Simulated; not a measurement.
Run report: TlCl, field-gradient calculation

- system: TlCl (P4/mmm, 2 atoms in the cell)
- method: DFT, PBE, PAW with the program's default frozen-core files, scalar-relativistic, no spin polarisation

The structure derives from an entry of the Crystallography Open Database. It belongs to a series of runs on one base structure; here: z stretched by +3 % at fixed volume, PAW files.

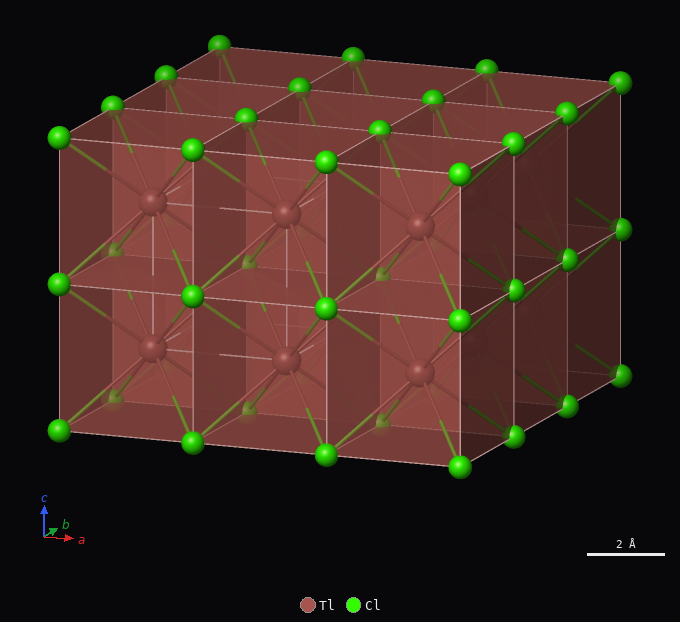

*The structure (polyhedral view of the cell of the calculation, repeated 2 × 2 × 1, seen slightly off an axis; polyhedra are completed across the faces of the cell).*

**The input**
```yaml
crystal:
  lattice:
    - [3.7777524526, 0.0, 0.0]
    - [0.0, 3.7777524526, 0.0]
    - [0.0, 0.0, 3.94902]
  atoms:
    - { symbol: Tl, position: [0.0, 0.0, 0.0] }
    - { symbol: Cl, position: [0.5, 0.5, 0.5] }
kpoints:
  mp_grid: { grid: [8, 8, 8] }
scf:
  occupations: { method: fermi_dirac, width: 0.02 }
hamiltonian:
  xc: pbe
  pseudopotentials: { kind: paw }
output:
  forces: true
  stress: true
  eigenvalues: true
  efg: { contact_densities: true }
```

Machine: 1 thread of an Arm (aarch64) CPU, shared host.

Command:
```bash
dft run input.yaml --threads 1 --pin off --max-ram 2048MiB --backend cpu --events-out ev --progress --plain --runs-dir out
```

**Output**
```
Tl: output.efg is read without spin–orbit coupling, which moves field gradients at and beside such atoms by some per cent and up to a factor of two; PAW files take it under magnetization.noncollinear and magnetization.spin_orbit
Engine: dft, aarch64-unknown-linux-gnu
Pseudopotentials: kind: paw
Pseudopotential: Tl, paw, valence charge 13, recommended cutoff 420 eV (normal), Tl.paw
Pseudopotential: Cl, paw, valence charge 7, recommended cutoff 420 eV (normal), Cl.paw
Functional definition: PBE
  parameter kappa = 0.804
  parameter beta = 0.06672455060314922
  exchange = pbe_x(kappa = kappa, mu = beta*pi^2/3)
  correlation = pbe_c(beta = beta)
Crystal: 2 atoms, lattice volume = 56.358 Å³
Basis set: ecut = 420 eV, 1085 PW (Γ), exchange–correlation on 54×54×54 points (8 copies of the dense FFT grid, shifted against one another)
Bands: 14, of which v1, the nominal top of the filled ones, is band 10 counted from 1 (9 counted from 0)
Symmetry: 16 space group operations
Space group: P4/mmm (ITA 123), of the structure as read, at distance tolerance 3.8e-5 Å
k-points: 75 of 512
Non-local potential: Tl, projectors of the file, l = 0: 2, l = 1: 2, l = 2: 2, l = 3: 1
Non-local potential: Cl, projectors of the file, l = 0: 2, l = 1: 2, l = 2: 2
PAW form: soft (Blöchl's): semilocal exchange-correlation on the pseudo side does not see the compensation charge
PAW one-centre angular grid: Tl, 590 points (default); XC on 64 Gauss nodes
PAW one-centre angular grid: Cl, 110 points (default); XC on 64 Gauss nodes
Initial density: superposition of atomic densities (neutral atoms: chi_scale 0, normalization atom), corrected by the library's trained network
Initial wavefunctions: pseudopotential atomic-orbital guess
Functional: x = pbe(κ = 0.804, μ = 0.2195149727645171), c = pbe(β = 0.06672455060314922)
SCF iter   1: F=—  HF=-12525.593241 eV  |F-HF|=—  |Δ(HF+E_count)|=         —  Δρ=4.40e-4  dr2=8.42e-5  ethr=1.77e-3  ⟨swp⟩=6.3  Hψ=5824  notcnv=0
preconditioner: auto → none  [insulator: Δε(μ)=1.910 eV  Ē_g=13.443 eV  σ=0.020 eV  W_gap=1.00  n_scr=6 (ndim 8)  ℏωp=22.1 eV  f_vac=0.000  D(μ)=0.00/eV (n_scr^D=0)  ε∞_Penn≈3.7]
SCF iter   2: F=—  HF=-12525.592595 eV  |F-HF|=—  |Δ(HF+E_count)|=   6.46e-4  Δρ=8.71e-4  dr2=8.07e-4  ethr=4.21e-7  ⟨swp⟩=3.0  Hψ=2873  notcnv=0
SCF iter   3: F=—  HF=-12525.592453 eV  |F-HF|=—  |Δ(HF+E_count)|=   1.42e-4  Δρ=5.57e-4  dr2=3.29e-4  ethr=4.21e-7  ⟨swp⟩=2.0  Hψ=1800  notcnv=0
SCF iter   4: F=—  HF=-12525.592382 eV  |F-HF|=—  |Δ(HF+E_count)|=   7.02e-5  Δρ=2.25e-4  dr2=5.06e-5  ethr=4.21e-7  ⟨swp⟩=2.0  Hψ=1800  notcnv=0
SCF iter   5: F=—  HF=-12525.592391 eV  |F-HF|=—  |Δ(HF+E_count)|=   8.31e-6  Δρ=2.18e-4  dr2=4.32e-5  ethr=2.53e-7  ⟨swp⟩=2.0  Hψ=1800  notcnv=0
SCF iter   6: F=—  HF=-12525.592389 eV  |F-HF|=—  |Δ(HF+E_count)|=   1.75e-6  Δρ=1.90e-4  dr2=3.56e-5  ethr=2.16e-7  ⟨swp⟩=1.0  Hψ=1050  notcnv=0
SCF iter   7: F=—  HF=-12525.592381 eV  |F-HF|=—  |Δ(HF+E_count)|=   8.24e-6  Δρ=9.42e-5  dr2=9.06e-6  ethr=1.78e-7  ⟨swp⟩=1.0  Hψ=1052  notcnv=0
SCF iter   8: F=—  HF=-12525.592378 eV  |F-HF|=—  |Δ(HF+E_count)|=   2.49e-6  Δρ=3.39e-5  dr2=1.14e-6  ethr=4.53e-8  ⟨swp⟩=1.9  Hψ=1327  notcnv=0
SCF iter   9: F=-12525.592378 eV  HF=-12525.592378 eV  |F-HF|=7.46e-8  |Δ(HF+E_count)|=   3.11e-7  Δρ=9.68e-6  dr2=9.41e-8  ethr=5.00e-10  ⟨swp⟩=3.5  Hψ=4108  notcnv=0
SCF 1 converged in 9 iterations: F = -12525.592378 eV  dr2 = 9.41e-8
  greatest PAW one-centre occupation: 0.967 electrons in one spin orbital (limit 2), on the Tl atom at site 0 (counted from 0), in its partial waves of l = 2
SCF converged after 9 iterations
Free energy (F): -12525.592378 eV
Harris-Foulkes:  -12525.592378 eV  (|F-HF|=7.46e-8)
Internal energy: -12525.592378 eV  (E = F + TS)
E sigma→0 (E₀):  -12525.592378 eV
Fermi energy:    6.211115 eV
--- Per-component energies (eV) ---
  E_band       = -38.731494
  E_kinetic    = 492.400945
  E_local      = -1191.673160  (includes V_loc(G=0)·N_el)
  E_nonlocal   = 346.412931
  E_hartree    = 422.148877
  E_xc         = -338.467786
  E_vxc        = -264.489876  (∫ρ·V_xc dr)
  E_paw        = -10820.963226  (= ΣΔE_a)
  E_vpaw       = -265.677523  (= ΣTr[D̂ρ^β])
  E_aug_tail   = 0.000125  (compensation charges beyond the density's cutoff)
  E_ewald      = -1435.451084
  E_smearing   = -0.000000  (= −TS)
  E_closure    = -0.000000  (closes the sum)
  Σ components = -12525.592378   (vs F -12525.592378, Δ=0.00e0)
--- Forces (eV/Å), atoms counted from 1 ---
  atom   1  Tl    -0.00000000     0.00000000     0.00000000
  atom   2  Cl     0.00000000    -0.00000000    -0.00000000
  max |Σ_I F_I| component: 4.31e-30 eV/Å
--- Stress (GPa, compression-positive) ---
        1.669520       0.000000       0.000000
        0.000000       1.669520      -0.000000
        0.000000      -0.000000       0.478416
  P = ⅓ Tr σ = 1.2725 GPa (12.725 kbar)
--- PAW observables at the nuclei: V_zz in 10²¹ V/m², potentials from the cell's mean, atoms counted from 1 ---
  atom   1  Tl V_zz =    -1.040698   η = 0.0000   by run symmetry: allowed
            electrostatic potential = -17130.000885 V   contact ρ = 15284059.530983 e/Å³
  atom   2  Cl V_zz =    +1.074516   η = 0.0000   by run symmetry: allowed
            electrostatic potential = -1778.175554 V   contact ρ = 24096.519423 e/Å³
--- Band table (eV; the first three rows and the last of 75) ---
  k-point 0: bands = ["-8.5676", "-4.7694", "-4.7140", "-4.4940", "-4.4924", "-4.4924", "0.6431", "3.4909", "3.7895", "3.7895", "12.7156", "12.8468", "13.1916", "13.1916"]
  k-point 1: bands = ["-8.5370", "-4.7677", "-4.6949", "-4.5018", "-4.5018", "-4.4932", "0.4616", "3.6886", "3.8418", "3.8418", "11.2954", "12.9804", "12.9804", "13.2770"]
  k-point 2: bands = ["-8.4611", "-4.7637", "-4.6498", "-4.5241", "-4.5241", "-4.4913", "0.0771", "3.9725", "3.9725", "4.1873", "9.6301", "12.4990", "12.4990", "13.5125"]
  k-point 74: bands = ["-8.0112", "-4.6996", "-4.6650", "-4.6650", "-4.4274", "-4.4156", "3.0724", "3.1662", "3.1662", "3.2580", "7.6436", "7.6436", "7.9664", "17.5765"]
```

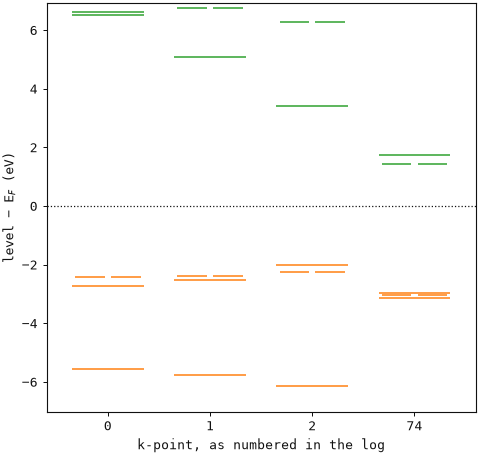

*Kohn–Sham levels near the Fermi level (dotted) at the few k-points that the log prints; levels within 0.02 eV of each other stand side by side.*

Among these points the highest filled and lowest empty levels are 3.46 eV apart; the gap on the full mesh, 1.92 eV, has an edge at a point that isn't printed.

**Results in brief**

| quantity | value |
| --- | --- |
| outcome | converged |
| space group (tolerance 0.01 Å) | P4/mmm (123) |
| electrons treated | 20 |
| free energy | −12525.5924 eV |
| Fermi energy | 6.211 eV |
| gap on the k-point mesh | 1.92 eV |
| pressure | 1.27 GPa |
| field gradient V_zz (10²¹ V/m²) | Tl −1.04, Cl 1.07 |
| largest force (length of the vector) | under 0.001 eV/Å |
| wall time | 5.9 s |
| peak memory | 0.39 GiB |

**Remarks**

Warnings of the run: the field gradients leave out spin–orbit coupling. Spin–orbit coupling is left out, which matters for Tl.
